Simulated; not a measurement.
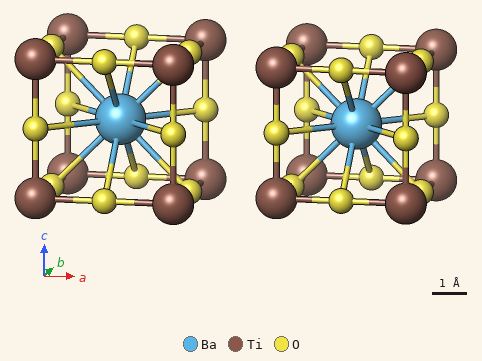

Two geometries of crystalline BaTiO₃ (a generated structure, set up in Pm-3m) (coarse preliminary run), drawn at one scale. One is the start of a relaxation, the other its converged end. A ball-and-stick model of the cell of the calculation, seen slightly off an axis.

Theory: DFT PBE, scalar-relativistic, plane waves, PAW. Set-up: plane-wave cutoff 420 eV; k-point mesh 6 × 6 × 6; occupations gaussian; smearing width 0.1 eV; no spin polarisation; cell and atoms relaxed; force threshold 0.05 eV/Å; at most 60 steps.

> Which of the two is the end point?

The right one is the relaxed one. Case: Sn → Ti on all its sites, cell and atoms relaxed. No atom moves by more than 0.005 Å relative to the cell. Cell: a = b = c 4.279 → 4.019 Å (−6.1 %). Volume −17.1 %. Near-neighbour distances that change, for instance: Ba–Ti 3.706 → 3.481 Å, Ba–O 3.026 → 2.842 Å, O–Ti 2.140 → 2.010 Å. The space group stays Pm-3m (No. 221). After 4 accepted moves (6 points after the start) the energy has fallen by 0.996 eV per cell of the calculation. All forces vanish by symmetry, so only the cell relaxes. The pressure goes from −19.96 to −0.01 GPa. The SCF was repeated twice at an unchanged geometry on a basis and grid sized afresh for the cell, which shifted the energy by 16.1 meV per cell of the calculation at most.

The PBE cell relaxation behind this (5 atoms in its input) took 20 s on one thread of Intel Xeon Platinum 8488C (Sapphire Rapids), with a peak memory of 0.45 GiB. Command: `dft run input.yaml --threads 1 --pin off --max-ram 2560MiB --backend cpu --events-out ev --progress --plain --runs-dir out`. The host was shared, so the time is rough. The program was a development build.
